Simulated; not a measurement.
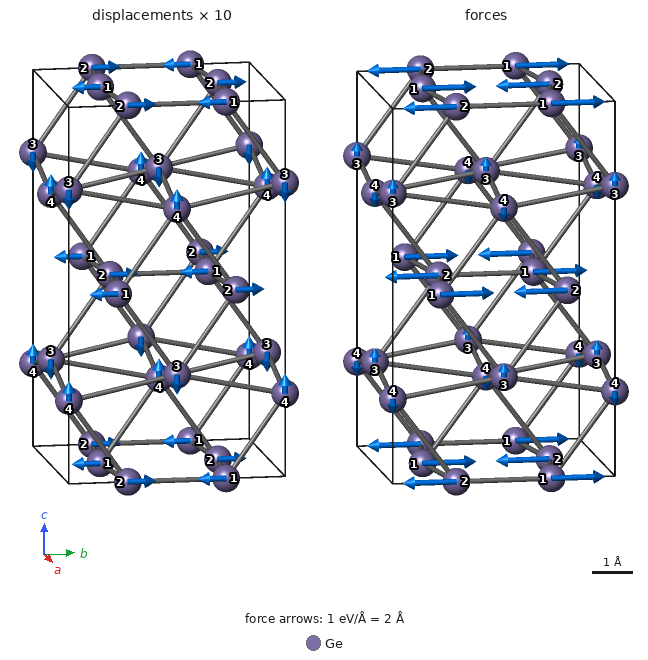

Left: a symmetric starting cell of Ge (made from another compound by putting Ge in place of Si), with blue arrows for the displacements applied to it (without the part that the change of the cell carries along). Right: the displaced structure with the computed forces. Besides, the cell is strained by +2.7 % along b, −0.1 % along a, −0.4 % along c (volume +2.2 %). The picture is a ball-and-stick view of the conventional cell (4 times the calculation's cell), seen slightly off an axis. Lengths and directions refer to the drawn axes.

Theory: DFT PBEsol, scalar-relativistic, plane waves, PAW. Set-up: plane-wave cutoff 420 eV; k-point mesh 12 × 12 × 12; occupations gaussian; smearing width 0.1 eV; no spin polarisation.

### Describe the distortion and the response.

Atoms are displaced by up to 0.07 Å (root mean square over those that move 0.06 Å) relative to the cell: Ge2 0.07 Å along +b. No relaxation follows. The starting cell wasn't computed here and needn't be at equilibrium, so the pressure needn't be due to the change alone. Among the bonded contacts that change: Ge–Ge 2.629 → 2.732 Å, Ge–Ge 2.537 → 2.458 Å, Ge–Ge 2.849 → 2.904 Å, Ge–Ge 2.605 → 2.581 Å. The space group stays Fmmm (No. 69). The pressure is 4.1 GPa (not all of it need come from the change, since the unchanged cell can be under pressure at this level too). The principal stresses (compression positive) are 6.2 GPa along a, 3.3 GPa along b, 3.0 GPa along c. The largest forces, 0.7 eV/Å, act on Ge1 and Ge2; on Ge1 it points along +b. The forces mostly point back along the displacements (cosine −0.94).

The PBEsol single point behind this (4 atoms in its input) took 29 s of wall time on one thread (processor not recorded). The program was a development build.
